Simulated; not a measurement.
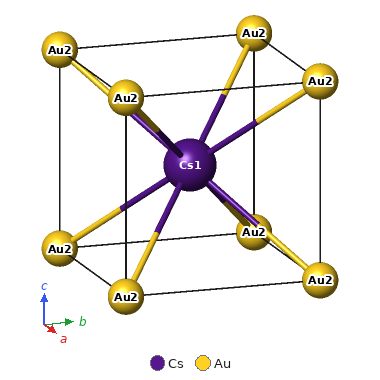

The system is CsAu (Pm-3m, No. 221; 2 atoms in the cell); the picture shows the reference structure. 
- The cell is strained homogeneously, by one strain along x and y and another along z, with fractional coordinates fixed (x, y and z along the cube axes).
- First axis: strain along x and y. Second axis: strain along z.
- The scan uses a 5 × 5 grid.
- Points are written as (first, second).
- All energies are given in meV/atom relative to the unstrained cell.
- The reference cell is the one listed in the database, not relaxed at this level.
- Method: DFT PBEsol, scalar-relativistic, plane waves, PAW. Settings: cutoff 420 eV, k-mesh 6×6×6, gaussian smearing 0.05 eV, no spin polarisation.

Its coordinates:

```yaml
crystal:
  lattice:
    - [4.25800, 0.00000, 0.00000]
    - [0.00000, 4.25800, 0.00000]
    - [0.00000, 0.00000, 4.25800]
  atoms:
    - { symbol: Cs, position: [0.50000, 0.50000, 0.50000] }
    - { symbol: Au, position: [0.00000, 0.00000, 0.00000] }
```

Range: strain along x and y from −5.0 to 5.0 %; strain along z from −5.0 to 5.0 %.

What landscape does the calculation give?

Answer. The lowest grid point is at (−2.5 %, −2.5 %), −7.0 meV/atom from the unstrained cell. It is the only kind of minimum in the scanned range. The highest grid point, (5.0 %, 5.0 %), lies 61.3 meV/atom above the lowest. The gap on the k-mesh is 0.8 eV at the lowest point and runs from 0.6 to 1.1 eV over the map.

```
strain along z ↓, strain along x and y →  −5.0  −2.5   0.0   2.5   5.0
                                     5.0   2.2   5.1  15.5  32.3  54.3
                                     2.5  −2.1  −2.0   6.4  21.9  43.1
                                     0.0  −2.9  −6.1   0.0  13.8  34.0
                                    −2.5   0.0  −7.0  −3.7   8.2  27.1
                                    −5.0   6.8  −4.5  −4.4   5.1  22.5
```

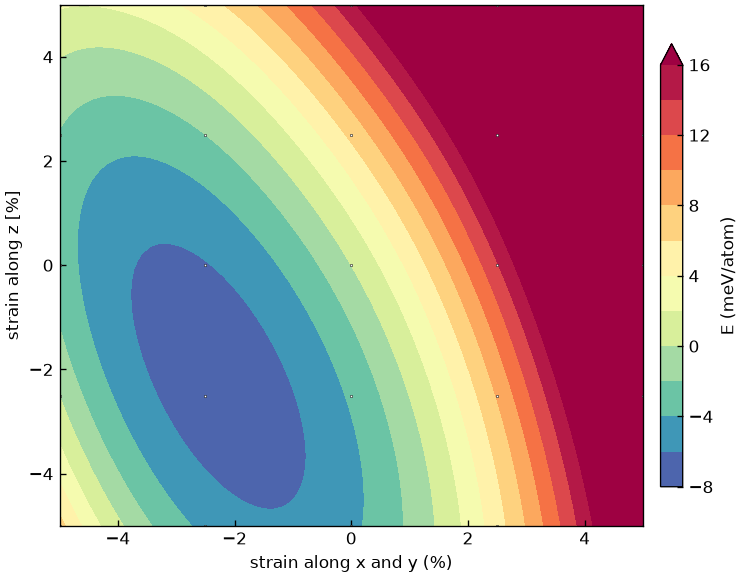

Drawn: filled contours, dots at the grid points, one colour for all values above the top of the scale. Between grid points the surface is interpolated.
